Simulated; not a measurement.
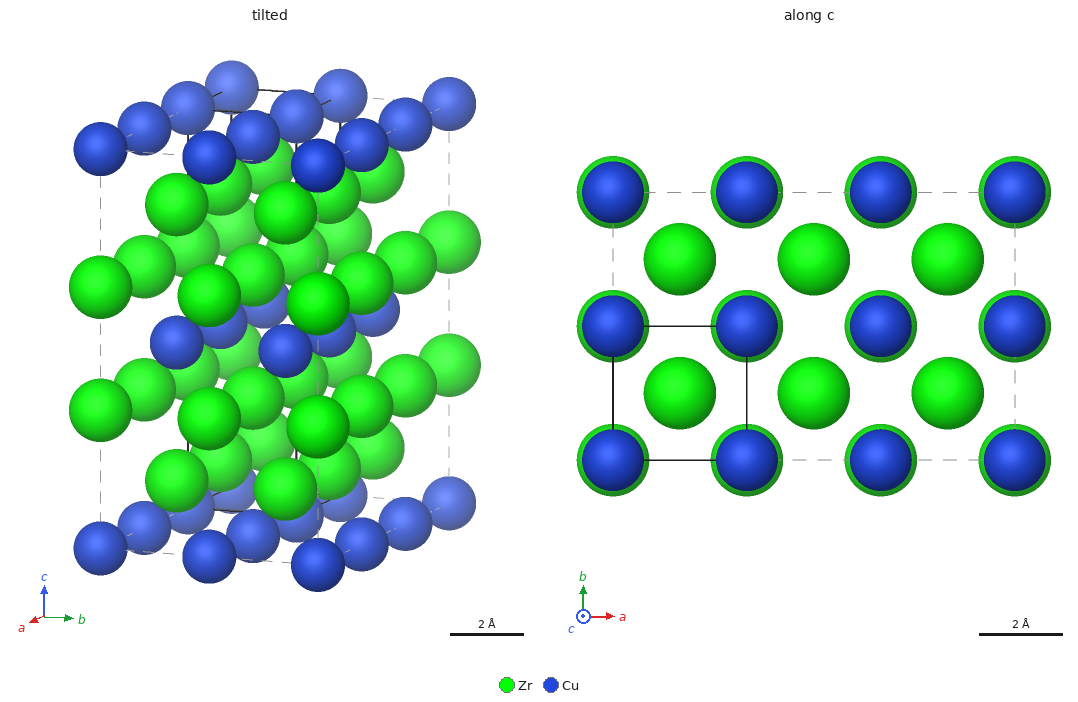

A spheres-only rendering, viewed slightly off an axis and along the c axis. The drawing covers 3×2×1 cells, and the solid lines enclose one conventional unit cell. Cell: a = 3.230 Å, b = 3.230 Å, c = 11.209 Å, α = 90.00°, β = 90.00°, γ = 90.00°.

What can be read from this drawing?

Its composition is Zr₂Cu. Symmetry: I4/mmm (No. 139), body-centred tetragonal lattice. It has 6 atoms to the cell (4 Zr, 2 Cu).

The model was built from a structure as deposited in the Crystallography Open Database, with elements exchanged, so it need not be a known form of the compound. The structure drawn was relaxed with DFT PBE, scalar-relativistic, plane waves, PAW.

The PBE cell relaxation behind this (3 atoms in its input) took 95 s of wall time on one thread (processor not recorded). The program was a development build.
